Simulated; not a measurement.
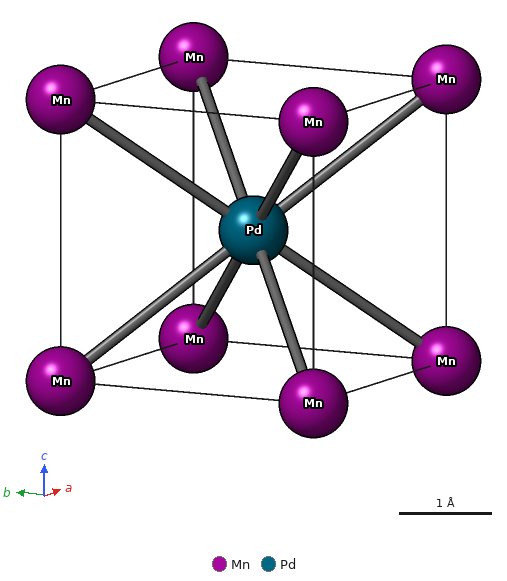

Normal modes of crystalline MnPd, space group Pm-3m (No. 221), at the zone centre. A ball-and-stick model of the cell of the calculation, seen from a free direction.

All numbers below come from DFT PBE, scalar-relativistic, plane waves, PAW. Set-up: plane-wave cutoff 420 eV; k-point mesh 18 × 18 × 18; occupations gaussian; smearing width 0.2 eV; collinear spin.

The frequencies depend somewhat on the k-mesh and the smearing.

> Which optical modes does it have, at what frequencies, and is it stable there?

The calculation's cell holds 2 atoms, so there are 3 optical modes, in 1 level. The optical modes span T₁u. No level is unstable.

```csv
level,symmetry,frequency (cm⁻¹),activity
1,T₁u,195,infrared-active
```

In this calculation the crystal has no gap, so free carriers would screen its infrared response.

The displacement patterns (one member of each degenerate set):

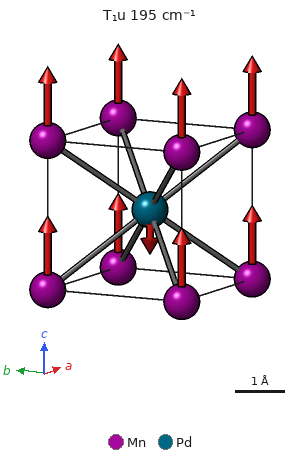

The PBE phonon run behind this needed 4.3 min of wall time on one thread of Arm Neoverse V2, with a peak memory of 1.5 GiB. Command: `dft run input.yaml --threads 1 --pin off --max-ram 2560MiB --backend cpu --events-out ev --progress --plain --runs-dir out`. The host was shared with other jobs. The program was a development build.
